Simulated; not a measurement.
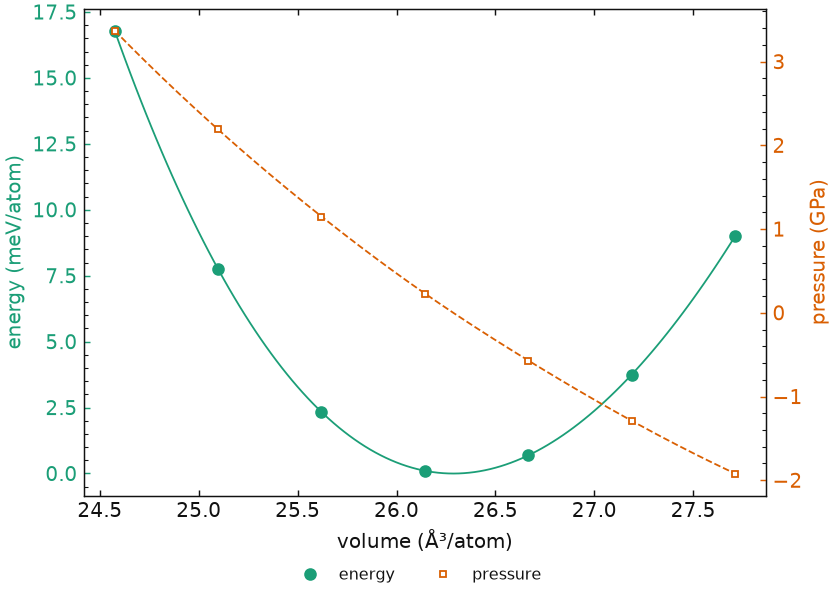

The figure shows the energy and pressure against volume for In, space group I4/mmm (No. 139).

Cell as given: a = 3.377 Å, b = 3.377 Å, c = 3.377 Å, α = 122.45°, β = 122.45°, γ = 85.80°; 1 atom.

How it was computed, with an electronic-structure code: plane-wave DFT, no spin polarisation; energies at scaled volumes of the given cell, shape and fractions fixed, counted from the fit's minimum, third-order Birch-Murnaghan fit. Level: r2SCAN.

- k mesh: 11×11×11
- occupations: Fermi–Dirac
- smearing width: 0.05 eV
- potentials: built-in PAW
- wave cutoff: 500 eV
- density cutoff: 2000 eV

Give the values behind the plot as a table.

```tsv
volume (Å³/atom)	energy (meV/atom)	pressure (GPa)
24.57	16.79	3.37
25.10	7.75	2.19
25.62	2.33	1.15
26.14	0.11	0.23
26.67	0.69	-0.57
27.19	3.75	-1.29
27.71	9.00	-1.92
```

Note: the atomic fractions, and in a volume scan the shape, are frozen while scaling, which makes layered, chain and framework solids too stiff.

Run time: the r2SCAN equation of state behind this needed 7.3 s of wall time on 2 threads of AMD EPYC 9R45 (Zen 5). The host was shared, and the program was a development build.
